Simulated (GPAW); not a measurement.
# BeS (F-43m) in GPAW: further runs, part 2 of 2

GPAW 26.7.0. The steps go on from the part before.

### 3 Band structure, LDA

Contents of run.py:

```python
from ase import Atoms
from ase.dft.bandgap import bandgap
from ase.io import write
from ase.units import GPa
from gpaw import GPAW, PW

atoms = Atoms(['S', 'Be'],
              cell=[[0.0, 2.425, 2.425],
                    [2.425, 0.0, 2.425],
                    [2.425, 2.425, 0.0]],
              scaled_positions=[[0.75, 0.75, 0.75],
                                [0.0, 0.0, 0.0]],
              pbc=True)

calc = GPAW(mode=PW(800),
            xc='LDA',
            kpts={'size': (9, 9, 9), 'gamma': True},
            occupations={'name': 'fermi-dirac', 'width': 0.05},
            nbands=11,
            convergence={'density': 1e-05, 'energy': 1e-05},
            maxiter=150,
            txt='gpaw.txt')
atoms.calc = calc
energy = atoms.get_potential_energy()
forces = atoms.get_forces()
stress = atoms.get_stress()
calc.write('gs.gpw')
write('result.traj', atoms)
print(f'Energy: {energy:.6f} eV')
print('Forces (eV/A):')
print(forces.round(4))
print('Stress (GPa):', (stress / GPa).round(3))
print('Fermi level:', round(calc.get_fermi_level(), 4), 'eV')
print(f'Gap: {bandgap(calc)[0]:.4f} eV, direct: {bandgap(calc, direct=True)[0]:.4f} eV')

path = atoms.cell.bandpath('GXWKGLUWLK,UX', npoints=60, eps=1e-4)
bs_calc = calc.fixed_density(kpts=path, symmetry='off', nbands=19,
                             convergence={'bands': 'CBM+6.0', 'eigenstates': 1e-6}, txt='bands.txt')
bs = bs_calc.band_structure()
bs.write('bs.json')
print(f'Gap on the path: {bandgap(bs_calc)[0]:.4f} eV')
```

Potentials or basis: the program's PAW data sets (release 1.2.1) made for this functional, pw.

Started as:

```
$ OMP_NUM_THREADS=1 python run.py
```

gpaw.txt:

```text
__  _  _
 | _ |_)|_||  |
 |__||  | ||/\| - 26.7.0

Input parameters:
  mode=PW(ecut=800.0),
  convergence={'density': 1e-05, 'energy': 1e-05},
  kpts=MonkhorstPack(size=(9, 9, 9), gamma=True),
  maxiter=150,
  nbands=11,
  occupations=Occupations(name='fermi-dirac', width=0.05),
  xc=XC(name='LDA')

Diagonalizing LCAO Hamiltonian
Converting LCAO to pw mode

                   S

       Be

Atoms  # Å, Bohr magnetons
|   | symbol |        x |        y |        z |    initial magnetic moments |
|---|--------|----------|----------|----------|-----------------------------|
| 0 |      S | 3.637500 | 3.637500 | 3.637500 | ( 0.0000,  0.0000,  0.0000) |
| 1 |     Be | 0.000000 | 0.000000 | 0.000000 | ( 0.0000,  0.0000,  0.0000) |

Unit cell  # Å
| periodic |        x |        y |        z |  lengths |    angles |
|----------|----------|----------|----------|----------|-----------|
|      yes | 0.000000 | 2.425000 | 2.425000 | 3.429468 | 60.000000 |
|      yes | 2.425000 | 0.000000 | 2.425000 | 3.429468 | 60.000000 |
|      yes | 2.425000 | 2.425000 | 0.000000 | 3.429468 | 60.000000 |

Number of symmetries: 24
Symmetry operations  # r_c * U_cc + t_c -> r_c
|    | kind |            matrix            |
|----|------|------------------------------|
|  0 |  E   |  1, 0, 0,  0, 1, 0,  0, 0, 1 |
|  1 |  σ   |  1, 0, 0,  0, 0, 1,  0, 1, 0 |
|  2 |  σ   |  1, 0,-1,  0, 1,-1,  0, 0,-1 |
|  3 |  C3  |  1, 0,-1,  0, 0,-1,  0, 1,-1 |
|  4 |  C3  |  1,-1, 0,  0,-1, 1,  0,-1, 0 |
|  5 |  σ   |  1,-1, 0,  0,-1, 0,  0,-1, 1 |
|  6 |  σ   |  0, 1, 0,  1, 0, 0,  0, 0, 1 |
|  7 |  C3  |  0, 1, 0,  0, 0, 1,  1, 0, 0 |
|  8 |  C2  |  0, 1,-1,  1, 0,-1,  0, 0,-1 |
|  9 |  S4  |  0, 1,-1,  0, 0,-1,  1, 0,-1 |
| 10 |  C3  |  0, 0, 1,  1, 0, 0,  0, 1, 0 |
| 11 |  σ   |  0, 0, 1,  0, 1, 0,  1, 0, 0 |
| 12 |  S4  |  0, 0,-1,  1, 0,-1,  0, 1,-1 |
| 13 |  C3  |  0, 0,-1,  0, 1,-1,  1, 0,-1 |
| 14 |  S4  |  0,-1, 1,  1,-1, 0,  0,-1, 0 |
| 15 |  C2  |  0,-1, 1,  0,-1, 0,  1,-1, 0 |
| 16 |  C3  |  0,-1, 0,  1,-1, 0,  0,-1, 1 |
| 17 |  S4  |  0,-1, 0,  0,-1, 1,  1,-1, 0 |
| 18 |  S4  | -1, 1, 0, -1, 0, 1, -1, 0, 0 |
| 19 |  C3  | -1, 1, 0, -1, 0, 0, -1, 0, 1 |
| 20 |  C3  | -1, 0, 1, -1, 1, 0, -1, 0, 0 |
| 21 |  S4  | -1, 0, 1, -1, 0, 0, -1, 1, 0 |
| 22 |  σ   | -1, 0, 0, -1, 1, 0, -1, 0, 1 |
| 23 |  C2  | -1, 0, 0, -1, 0, 1, -1, 1, 0 |

BZ-sampling:
  Number of BZ points: 729
  Number of IBZ points: 35

  Monkhorst-Pack size: [9, 9, 9]
  Monkhorst-Pack shift: [0, 0, 0]

K-points  # in reciprocal-cell coordinates
|     |                                coordinates |     weight |
|-----|--------------------------------------------|------------|
|   0 | (  0.00000000,   0.00000000,   0.00000000) | 0.00137174 |
|   1 | (  0.11111111,   0.11111111,   0.00000000) | 0.00823045 |
[... 76 lines left out ...]
    |   2p |  0.000 |      -2.099 |    0.794 |
    |    s |        |      21.612 |    0.794 |

    Using partial waves for Be as LCAO basis

Reference energy: -11217.772390  # eV

eigensolver:
  PPCG
  Converge bands: occupied
  niter=2

density mixing:
  MSR1-Mixer
  Pratt-step length: 0.05
  Maximum mixing coefficient: 0.75
  Old densities: 10
  SVD Regularization: 0.005
  Good broyden scale: 1.0
  Trust region scale: 1.0
  Backstep threshold: 4.0
  History deletion threshold: 6.0
  Fourier metric: weight=20.0, sigma=0.015

occupation numbers:
  Fermi-Dirac:
    width: 0.0500  # eV

poisson solver:
  ecut: 6400.0  # eV

xc functional:
  name: None

convergence criteria:
- Maximum integral of absolute [dens]ity change: 1e-05 electrons / valence electron
- Maximum [total energy] change in last 3 cyles: 1e-05 eV / valence electron
- Maximum integral of absolute [eigenst]ate change: 4e-08 eV^2 / valence electron
maximum number of iterations: 150

SCF iterations
|iter     | |      energy | eigst |  dens |
|---------|-|-------------|-------|-------|
|iter:   1| |  -11.290575 | -0.02 |       |
|iter:   2| |  -11.269418 | -2.25 | -0.92 |
|iter:   3| |  -11.114207 | -2.08 | -0.95 |
|iter:   4| |  -11.112446 | -3.29 | -1.59 |
|iter:   5| |  -11.112638 | -4.65 | -2.22 |
|iter:   6| |  -11.112672 | -5.61 | -2.72 |
|iter:   7| |  -11.112673c| -7.16 | -3.75 |
|iter:   8| |  -11.112673c| -8.12c| -4.17 |
|iter:   9| |  -11.112673c| -9.13c| -5.41c|

Converged in 9 steps
Energy contributions relative to reference atoms: (reference = -11217.772390)

Energy contributions:
  Kinetic:          11.417708
  Coulomb:         -10.557045
  Zero:              0.032600
  External:          0.000000
  Xc:              -12.005936
  Entropy:          -0.000000
  Spinorbit:         0.000000
  ----------------------------
  Free energy:     -11.112673
  Extrapolated:    -11.112673

dipole moment: (-1.705338, -1.705338, -1.705338)  # |e|*Ang

Fermi level: 6.366
Eigenvalues  # (at kpt = [0.000, 0.000, 0.000])
| band index |      eig [eV] | occ [0-2] |
|------------|---------------|-----------|
|          0 |        -9.174 |     2.000 |
|          1 |         4.514 |     2.000 |
|          2 |         4.514 |     2.000 |
|          3 |         4.514 |     2.000 |
|          4 |        10.020 |     0.000 |
|          5 |        10.020 |     0.000 |
|          6 |        10.020 |     0.000 |
|          7 |        10.156 |     0.000 |
|          8 |        17.162 |     0.000 |
|          9 |        17.162 |     0.000 |
|         10 |        19.135 |     0.000 |

Gap: 2.991 eV
Transition (v -> c):
  (s=0, k=0, n=3, [0.00, 0.00, 0.00]) -> (s=0, k=30, n=4, [0.44, 0.44, 0.00])
Direct/indirect transitions are different
Direct gap: 5.506 eV
Transition at: (s=0, k=0, n=3, [0.00, 0.00, 0.00])

Forces  # eV/Ang
|        x |        y |        z |
|----------|----------|----------|
| -0.00000 | -0.00000 | -0.00000 |  # S    0
|  0.00000 |  0.00000 |  0.00000 |  # Be   1

Stress tensor  # eV/Ang^3
|        x |        y |        z |
|----------|----------|----------|
| 0.016441 | 0.000000 | 0.000000 |
| 0.000000 | 0.016441 | 0.000000 |
| 0.000000 | 0.000000 | 0.016441 |

# Writing to gs.gpw (mode='')
```

stdout:

```text
Energy: -11.112673 eV
Forces (eV/A):
[[-0. -0. -0.]
 [ 0.  0.  0.]]
Stress (GPa): [2.634 2.634 2.634 0.    0.    0.   ]
Fermi level: 6.3664 eV
Gap: 2.9913 eV, direct: 5.5058 eV
Gap on the path: 2.8956 eV
```

bands.txt:

```text
Diagonalizing LCAO Hamiltonian
Converting LCAO to pw mode
convergence criteria:
- Maximum integral of absolute [eigenst]ate change: 1e-06 eV^2 / valence electron
maximum number of iterations: 150

SCF iterations
|iter     | |      energy | eigst |  dens |
|---------|-|-------------|-------|-------|
|iter:   1| |             | +1.03 |       |
[... 64 lines left out ...]
         [0.41071429, 0.41071429, 0.67857143],
         [0.39285714, 0.39285714, 0.71428571],
         [0.375     , 0.375     , 0.75      ],
         [0.625     , 0.25      , 0.625     ],
         [0.59375   , 0.1875    , 0.59375   ],
         [0.5625    , 0.125     , 0.5625    ],
         [0.53125   , 0.0625    , 0.53125   ],
         [0.5       , 0.        , 0.5       ]])),
  maxiter=150,
  nbands=19,
  occupations=Occupations(name='fermi-dirac', width=0.05),
  symmetry=Symmetry(point_group=False, time_reversal=False),
  xc=XC(name='LDA')
```

Run time: 26 s. Hardware: 1 thread of Arm Neoverse V1, shared host; peak memory 0.21 GiB.

Results:

| Item | Value |
| --- | --- |
| Free energy | -11.1127 eV |
| Pressure | -2.6 GPa |
| Band gap on the k mesh | 2.99 eV, indirect (least direct gap 5.51 eV) |
| Band gap along the path | 2.90 eV, indirect (least direct gap 5.45 eV) |

Levels at the corners of the path, in eV from the valence-band top:
| point | band 2 | band 3 | band 4 | band 5 | band 6 | band 7 |
| --- | --- | --- | --- | --- | --- | --- |
| Γ | 0.00 | 0.00 | 0.00 | 5.51 | 5.51 | 5.51 |
| X | -5.05 | -2.68 | -2.68 | 2.90 | 4.78 | 12.54 |
| W | -4.26 | -3.94 | -3.42 | 6.30 | 7.88 | 8.24 |
| K | -4.58 | -4.18 | -2.23 | 4.18 | 7.36 | 10.37 |
| Γ | 0.00 | 0.00 | 0.00 | 5.51 | 5.51 | 5.51 |
| L | -5.86 | -1.05 | -1.05 | 5.33 | 6.40 | 6.40 |
| U | -4.58 | -4.18 | -2.23 | 4.18 | 7.36 | 10.37 |
| W | -4.26 | -3.94 | -3.42 | 6.30 | 7.88 | 8.24 |
| L | -5.86 | -1.05 | -1.05 | 5.33 | 6.40 | 6.40 |
| K | -4.58 | -4.18 | -2.23 | 4.18 | 7.36 | 10.37 |
| U | -4.58 | -4.18 | -2.23 | 4.18 | 7.36 | 10.37 |
| X | -5.05 | -2.68 | -2.68 | 2.90 | 4.78 | 12.54 |

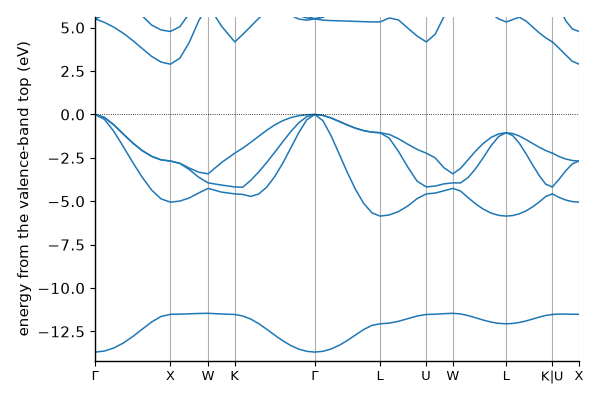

Bands along the path.

Caveat: the mesh misses the band edges, which the band path finds closer together. LDA gaps usually lie below the measured ones, often by a third to a half.

### 4 Equation of state, LDA

Contents of run.py:

```python
from ase import Atoms
from ase.eos import EquationOfState
from ase.io import Trajectory
from ase.units import GPa
from gpaw import GPAW, PW

atoms = Atoms(['S', 'Be'],
              cell=[[0.0, 2.425, 2.425],
                    [2.425, 0.0, 2.425],
                    [2.425, 2.425, 0.0]],
              scaled_positions=[[0.75, 0.75, 0.75],
                                [0.0, 0.0, 0.0]],
              pbc=True)

traj = Trajectory('eos.traj', 'w')
volumes, energies = [], []
for x in [0.94, 0.96, 0.98, 1.0, 1.02, 1.04, 1.06]:
    a = atoms.copy()
    a.set_cell(atoms.cell * x**(1 / 3), scale_atoms=True)
    calc = GPAW(mode=PW(800),
                xc='LDA',
                kpts={'size': (9, 9, 9), 'gamma': True},
                occupations={'name': 'fermi-dirac', 'width': 0.05},
                nbands=11,
                convergence={'density': 1e-05, 'energy': 1e-05},
                maxiter=150,
                txt=f'eos-{x:.2f}.txt')
    a.calc = calc
    energies.append(a.get_potential_energy(force_consistent=True))
    volumes.append(a.get_volume())
    p = -a.get_stress()[:3].mean() / GPa
    calc.write(f'eos-{x:.2f}.gpw')
    traj.write(a)
    print(f'{x:.2f} {volumes[-1]:10.4f} A^3 {energies[-1]:14.6f} eV {p:9.3f} GPa', flush=True)

v0, e0, B = EquationOfState(volumes, energies, eos='birchmurnaghan').fit()
print(f'V0 = {v0:.4f} A^3, E0 = {e0:.6f} eV, B0 = {B / GPa:.2f} GPa')
```

Started as:

```
$ OMP_NUM_THREADS=1 python run.py
```

Run time: 80 s. Hardware: 1 thread of Arm Neoverse V1, shared host; peak memory 0.19 GiB.

It converged, with:

```yaml
Equilibrium_volume: 13.88 Å³/atom
Bulk_modulus: 102 GPa
Pressure_derivative_of_the_bulk_modulus: 3.8
```

Energy against volume, from the lowest point:
| volume (Å³/atom) | energy (meV/atom) |
| --- | --- |
| 13.405 | 5.40 |
| 13.690 | 0.71 |
| 13.975 | 0.00 |
| 14.261 | 2.92 |
| 14.546 | 9.11 |
| 14.831 | 18.28 |
| 15.116 | 30.13 |

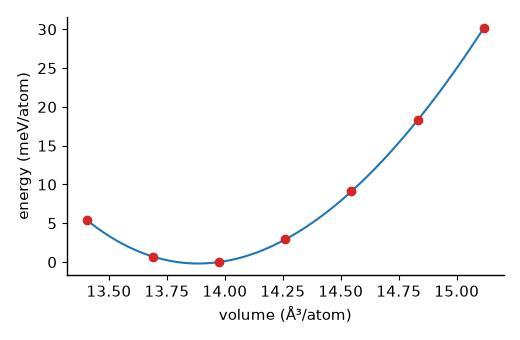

E(V) and its fit.

LDA usually gives volumes a few per cent too small. Zero-point motion and thermal expansion aren't in these numbers.

### 5 The reference run

An earlier run on the cell as given: functional PBEsol; potentials or basis PAW data sets generated in the run's folder for this functional; cutoff 800 eV; basis pw; k mesh 9 × 9 × 9; occupations fermi-dirac, width 0.05 eV; no spin polarisation.

* Pressure: -0.7 GPa
* Band gap on the k mesh: 3.02 eV, indirect (least direct gap 5.58 eV)

### 6 Overview

| task | level | potentials or basis | band path | band points | gap on the mesh (eV) | pressure (GPa) |
| --- | --- | --- | --- | --- | --- | --- |
| band structure | PBEsol | PAW data sets generated in the run's folder for this functional, pw | GXWKGLUWLK,UX | 60 | 3.02 | -0.7 |
| band structure | LDA | the program's PAW data sets (release 1.2.1) made for this functional, pw | GXWKGLUWLK,UX | 60 | 2.99 | -2.6 |
| equation of state | LDA | the program's PAW data sets (release 1.2.1) made for this functional, pw | - | - | - | - |
| single point | PBEsol | PAW data sets generated in the run's folder for this functional, pw | - | - | 3.02 | -0.7 |

Alike in all rows: no spin polarisation; cell as given; k mesh 9 × 9 × 9; cutoff (eV) 800; smearing fermi-dirac 0.05 eV.

Caveats: the mesh misses the band edges, which the band path finds closer together (some runs); an odd mesh through Γ misses points on the zone boundary, where band edges often lie (some runs).

Total energies depend on the potentials used, so only differences within one code and one set of settings carry meaning.
